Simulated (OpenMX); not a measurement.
## Energy of CdI2 along an even scaling of the cell

System: CdI2 (P-3m1, 3 atoms in the cell).
Method: Kohn-Sham DFT of a periodic cell, PBE, OpenMX 2013 PBE set, no spin polarisation (OpenMX 3.8.5).

The 7 runs differ only in the geometry, by an even scaling of the cell at fixed fractional positions. The structure derives from an entry of the Crystallography Open Database.

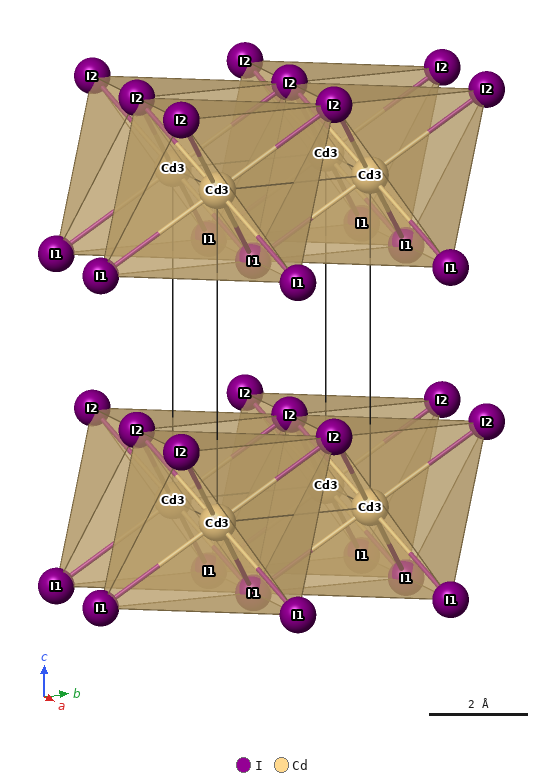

Figure 1. The structure of run 4 (polyhedral view of the cell of the calculation, seen slightly off an axis; polyhedra are completed across the faces of the cell; atoms are numbered from 1 in the order of the input).

**Input of run 4**
```
System.CurrrentDirectory             ./
System.Name                          CdI2
DATA.PATH                            ./DFT_DATA13
level.of.stdout                      1
level.of.fileout                     0
Species.Number                       2
<Definition.of.Atomic.Species
  I   I7.0-s3p2d2f1          I_PBE13
  Cd  Cd7.0-s3p2d2           Cd_PBE13
Definition.of.Atomic.Species>

Atoms.Number                         3
Atoms.SpeciesAndCoordinates.Unit     FRAC
<Atoms.SpeciesAndCoordinates
    1  I     0.6666666667    0.3333333333    0.7508000000   3.500  3.500
    2  I     0.3333333333    0.6666666667    0.2492000000   3.500  3.500
    3  Cd    0.0000000000    0.0000000000    0.0000000000   6.000  6.000
Atoms.SpeciesAndCoordinates>

Atoms.UnitVectors.Unit               Ang
<Atoms.UnitVectors
     4.2440000000    0.0000000000    0.0000000000
    -2.1220000000    3.6754118137    0.0000000000
     0.0000000000    0.0000000000    6.8590000000
Atoms.UnitVectors>

scf.XcType                           GGA-PBE
scf.SpinPolarization                 off
scf.ElectronicTemperature            580.226
scf.energycutoff                     260.0
scf.maxIter                          100
scf.EigenvalueSolver                 band
scf.Kgrid                            7 7 5
scf.Mixing.Type                      rmm-diisk
scf.Init.Mixing.Weight               0.05
scf.Min.Mixing.Weight                0.001
scf.Max.Mixing.Weight                0.3
scf.Mixing.History                   25
scf.Mixing.StartPulay                8
scf.criterion                        1.0e-8
scf.stress.tensor                    on
MD.Type                              nomd
```

Command:
```bash
openmx CdI2.dat -nt 1 > CdI2.std
```

Run 2 has the same physical settings and fractional positions; its lattice vectors (Å) are:
```
   4.186642    0.000000    0.000000
  -2.093321    3.625738    0.000000
   0.000000    0.000000    6.766299
```

**Results, with one run withheld**

| run | volume per atom (Å³) | free energy per atom, from the lowest run given (meV) | gap on the mesh (eV) |
| --- | --- | --- | --- |
| 1 | 33.523 | 54.67 | 2.41 |
| 2 | 34.237 | ? | ? |
| 3 | 34.950 | 22.03 | 2.38 |
| 4 | 35.663 | 11.72 | 2.36 |
| 5 | 36.377 | 4.82 | 2.34 |
| 6 | 37.090 | 1.01 | 2.32 |
| 7 | 37.803 | 0.00 | 2.30 |

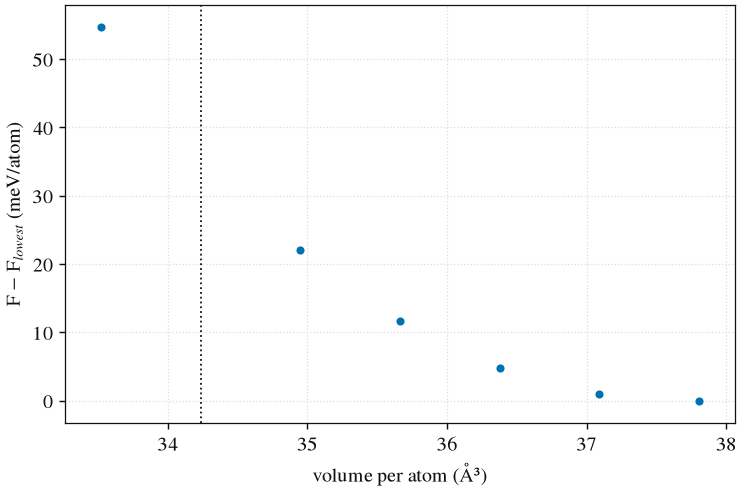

Figure 2. Free energy per atom of the runs given; the dotted line marks run 2.

What should run 2 give?

A cubic polynomial in V^(−2/3) (the Birch–Murnaghan form), fitted to the 6 runs given, misses them by at most 0.01 meV per atom. With x = V^(−2/3) − 0.09197 Å⁻², it reads F = 9.55 + 6266.1 x + 1.0375e+06 x² + 3.7879e+06 x³ (meV per atom). At run 2 it gives 36.20 meV per atom, and the run itself gives 36.14. The fit has its minimum at 37.728 Å³ per atom, where V d²F/dV² gives 29.9 GPa. Cell shape and fractional positions are held, so this is the stiffness under even scaling; the relaxed bulk modulus wasn't computed and can be far lower in a crystal of layers, chains or molecules like this one. The gap on the mesh goes, without turning, from 2.41 eV in run 1 to 2.30 eV in run 7; run 2 has 2.40 eV. These are gaps of this functional on this mesh, which can miss the band edges; they aren't the measured gap.

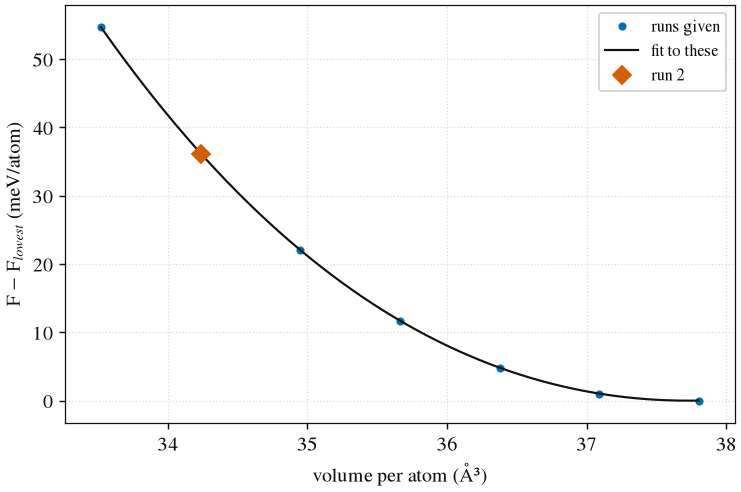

Figure 3. The fit and the withheld run.

**Some lines of the output (run 2)**
```
[...]
  Cell_Volume =    693.122385599569 (Bohr^3)
        Total energy (Hartree) at MD = 1
   kloop=0
   kloop=1
   kloop=122
```

Notes: With a small basis of atomic orbitals these values can differ much from converged plane-wave results.

Timing: 7 timed runs behind this (PBE single point; inputs of 3 atoms) took 95 s to 2.2 min of wall time each (median 2.1 min), on one thread of Arm Neoverse N1. The hosts were shared, so the times are rough.
